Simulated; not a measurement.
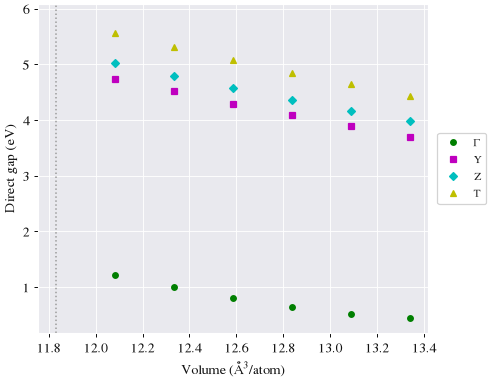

Direct gap at each named k point. In reduced coordinates of the cell that was run, Y is (0.5, 0, 0), Z is (0, 0.5, 0) and T is (0.5, 0.5, 0). One run is left out (dotted line).

System: SnO2, space group Pnnm, 6 atoms in the cell. The cell is scaled at fixed shape and fractional positions. At 12.59 Å³/atom, a = 4.79 Å, b = 4.87 Å, c = 3.24 Å, α = 90.00°, β = 90.00°, γ = 90.00°. PBE, built-in PAW, no spin polarisation, no spin-orbit coupling, 6×6×8 k mesh, 420 eV cutoff, Fermi-Dirac smearing of 0.05 eV.

| volume | Γ (eV) | Y (eV) | Z (eV) | T (eV) |
| --- | --- | --- | --- | --- |
| 12.08 Å³/atom | 1.21 | 4.74 | 5.02 | 5.56 |
| 12.33 Å³/atom | 1.00 | 4.52 | 4.79 | 5.31 |
| 12.59 Å³/atom | 0.81 | 4.30 | 4.57 | 5.08 |
| 12.84 Å³/atom | 0.64 | 4.09 | 4.36 | 4.85 |
| 13.09 Å³/atom | 0.51 | 3.89 | 4.17 | 4.64 |
| 13.34 Å³/atom | 0.44 | 3.70 | 3.98 | 4.43 |

### What does the missing run, at 11.83 Å³/atom, give?

Fits through the other points against the logarithm of the volume give 1.48 eV at Γ (a parabola), 4.96 eV at Y (a straight line), 5.23 eV at Z (a straight line) and 5.79 eV at T (a straight line). The run itself gives 1.44, 4.98, 5.26 and 5.82 eV, within 0.04 eV of the estimates.

### What are the deformation potentials dE/d ln V?

Straight lines against ln V have slopes of −8.5 eV at Γ, −10.7 eV at Y, −10.7 eV at Z and −11.5 eV at T. The points bend away from straight lines by up to 0.08 eV, so these are means over the range.

The smallest gap over all k points computed is 1.44, 1.21, 1.00, 0.81, 0.64, 0.48 and 0.35 eV in turn; it lies up to 0.08 eV under the lowest value plotted. LDA, GGA and most meta-GGA functionals understate gaps. The usual form of SnO2 is rutile.

Cost: 7 timed runs behind this (PBE single point; inputs of 6 atoms) took 5.4 to 8.1 s of wall time each (median 6 s), on 2 threads of Arm Neoverse V1. Launch command: `dft run input.yaml --threads 2 --pin off --max-ram 5120MiB --backend cpu --events-out ev --progress --plain --runs-dir out`. The hosts were shared with other jobs. The program was a development build.
